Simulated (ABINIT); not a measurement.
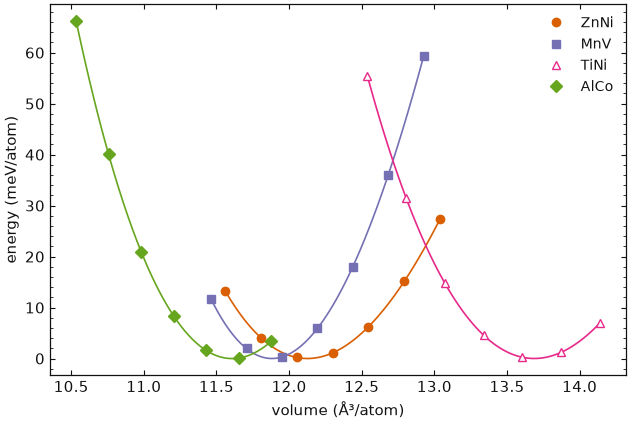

The plot gives the computed energy against volume, with one curve for each compound, for AlCo, MnV, TiNi and ZnNi (all in space group Pm-3m (No. 221)).

How it was computed, with ABINIT 10.8.3: plane-wave DFT, collinear spins; energies at scaled volumes of the given cell, shape and fractions fixed, counted from the fit's minimum, third-order Birch-Murnaghan fit. Level: PBE, collinear spin.

- k mesh: 9×9×9
- occupations: Fermi–Dirac
- smearing width: 0.05 eV
- potentials: JTH PAW PBE v2.0

Settings that differ: ZnNi: wave cutoff 1120 eV; MnV: wave cutoff 707 eV; TiNi: wave cutoff 1120 eV; AlCo: wave cutoff 707 eV.

Order the curves by fitted equilibrium volume, smallest first.

Answer. AlCo 11.608, MnV 11.881, ZnNi 12.126, TiNi 13.687 Å³/atom.

Order the curves by fitted bulk modulus, smallest first.

Answer. ZnNi 146.7, TiNi 158.1, AlCo 180.7, MnV 238.6 GPa.

Note: pressures at fixed basis lie under the slope of the energies.

Time and hardware: 4 timed runs behind this (PBE equation of state; inputs of 2 atoms) took 2.4 to 43 min of wall time each, on one thread of various Intel Xeon processors. Launch command: `abinit run.abi > log 2>&1`. The hosts were shared, so the times are rough.
